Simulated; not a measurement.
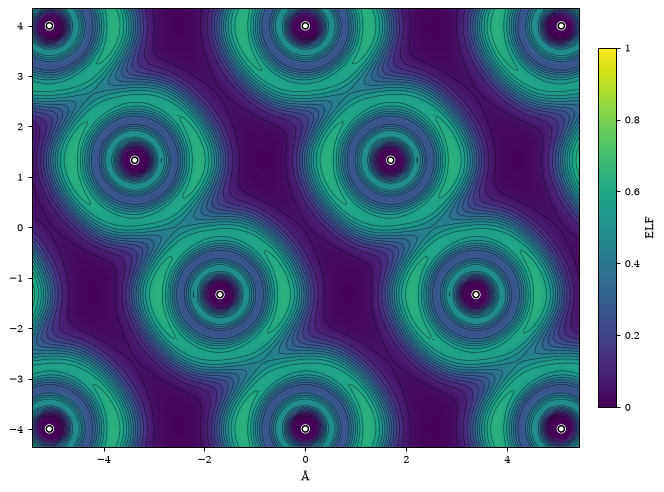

Figure 1: Te. Electron localisation function on the (110) plane of the conventional cell. Circles mark the nuclei in the plane (Te).

Space group R-3m; a structure from a database of computed crystals, not necessarily the ambient phase; computed pressure about 7 GPa in this cell; the program warned that a starting moment wasn't kept.

These are results of Kohn-Sham DFT of a periodic cell, BLYP, spin-orbit coupling, PseudoDojo standard, not measurements.

```yaml
crystal:
  lattice:
    - [4.61181, 0.00000, 0.00000]
    - [-2.30590, 3.99394, 0.00000]
    - [0.00000, 0.00000, 5.07286]
  atoms:
    - { symbol: Te, position: [0.33333, 0.66667, 0.16667] }
    - { symbol: Te, position: [0.00000, 0.00000, 0.50000] }
    - { symbol: Te, position: [0.66667, 0.33333, 0.83333] }
```

Q: What does the map show?

A:
- The section cuts through Te sites.
- Te–Te (3.15 Å): the ELF is about 0.45 at the midpoint.

Cost: the BLYP single point with spin-orbit coupling behind this needed 5.4 min (wall time) on 2 threads of Arm Neoverse V1. The host was shared, so the time is rough. The program was a development build.
